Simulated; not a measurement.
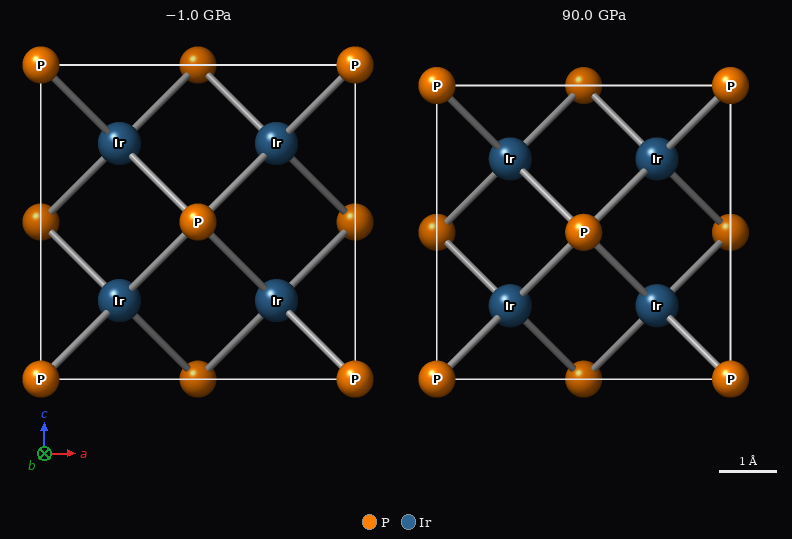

Crystalline PIr$_{2}$ (set up in Fm-3m), relaxed (cell and atoms) at several target pressures. The picture shows the first and the last member. Style: ball-and-stick. Shown: the conventional cell (4 times the calculation's cell), along the b axis. Lengths and directions refer to the drawn axes.

Computed with an electronic-structure code: DFT PBE, scalar-relativistic, plane waves, PAW. Set-up: plane-wave cutoff 420 eV; k-point mesh 14 × 14 × 14; occupations gaussian; smearing width 0.1 eV; no spin polarisation; cell and atoms relaxed; force threshold 0.008 eV/Å.

```
pressure (GPa)  volume (Å³/atom)  a (Å)
          −1.0            14.578  5.593
           0.0            14.525  5.586
           1.0            14.473  5.579
           4.0            14.321  5.560
          12.0                 ?      ?
          25.0            13.475  5.448
          50.0            12.743  5.347
          90.0            11.896  5.226
```

### Fill in the missing row.

Murnaghan's form V = V₀(1 + B′P/B₀)^(−1/B′), with V₀ = 14.525 Å³ from the row at zero pressure, fits the other rows with B₀ = 282 GPa and B′ = 4.40 (largest miss 0.006 Å³). At 12.0 GPa it gives 14.525 × (1 + 4.40 × 12.0/282)^(−1/4.40) = 13.969 Å³ per atom. The calculation gives 13.965 Å³/atom (a = 5.513 Å). The estimate is 0.004 Å³/atom too high. From the first member to the last: Ir–Ir 2.796 → 2.613 Å, Ir–P 2.422 → 2.263 Å.

The whole series:

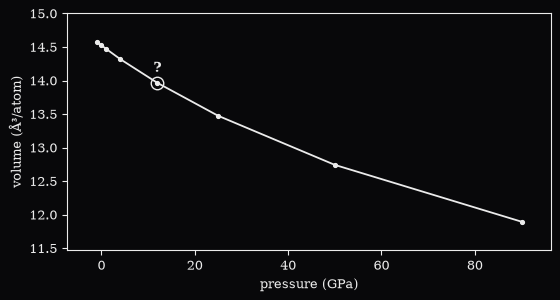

Run times: 8 of the runs behind this (inputs of 3 atoms) took 9.8 to 27 s of wall time each (median 24 s), on 1 to 2 threads of Arm Neoverse V2 (where recorded). Of these: PBE cell relaxation, 9.8 s on 2 threads. Launch command of the longest: `dft run input.yaml --threads 1 --pin off --max-ram 1331MiB --backend cpu --events-out ev --progress --plain --runs-dir out`. Some hosts were shared, so the times are rough. The program was a development build.
